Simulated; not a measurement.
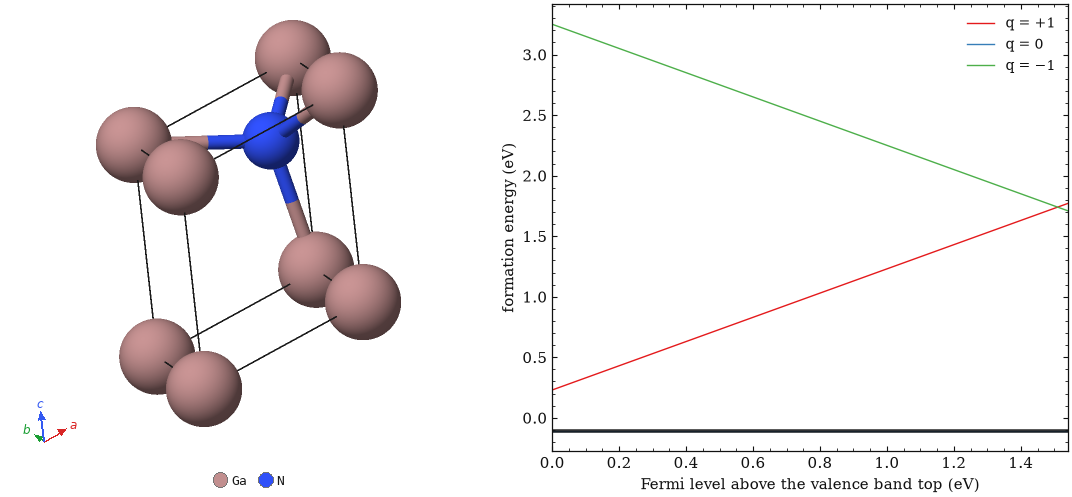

Calculation: charge states of a point defect in a periodic supercell, each relaxed, energies over the elements' standard states with the Fermi level at the host's valence band top, point-charge and potential alignment terms added, no band filling term, levels over that top; plane waves with PAW datasets; energies extrapolated to zero smearing. Level: PBE, allowed.

```csv
setting,value
host atoms in supercell,16
wave cutoff,420 eV
k mesh,3×3×3
occupations,Gaussian
smearing width,0.01 eV
k shift,"(0, 0, 0) (mesh steps)"
start displacement,0 Å
defect kind,substitution
removed element,Ga
added element,Y
defect place,"(0, 0, 0) (fraction of the host cell vector)"
host gap,1.541 eV
static dielectric xx yy zz,"(11, 11, 11)"
```

Cell as given: a = 3.216 Å, b = 3.216 Å, c = 3.216 Å, α = 60.00°, β = 60.00°, γ = 60.00°; 2 atoms.

Formation energy of each charge state against the Fermi level for substitution (removed Ga, added Y) in GaN. The thick line follows the lowest charge state; the axis spans the host's computed gap. The cell is drawn beside the plot.

Of the charges run, 0 is the lowest at every Fermi level in the gap, so no transition level between them lies inside it. Of the charges run, the lowest is 0 at the valence band top, 0 at mid-gap and 0 at the conduction band bottom, 1.54 eV higher. With the Fermi level at mid-gap the formation energy is −0.1 eV against the elements' standard states.

Caveats: charged cell in a neutralising background; coarse k mesh; fractional moment from partly filled bands; narrow smearing for a metal; odd k mesh can miss points on the zone edge; potential alignment in doubt; small supercell; symmetry that the supercell leaves at the site kept.

Wall time of the runs with 16 atoms in the input: PBE single point, 2.4 s; PBE relaxation (3 runs), 10 to 24 s each. They ran on 4 threads of Arm Neoverse V1. Launch command: `dft run input.yaml --threads 4 --pin off --max-ram 8192MiB --backend cpu --events-out ev --progress --plain --runs-dir out`. This isn't a like-for-like benchmark. The machines were shared, and the program was a development build.
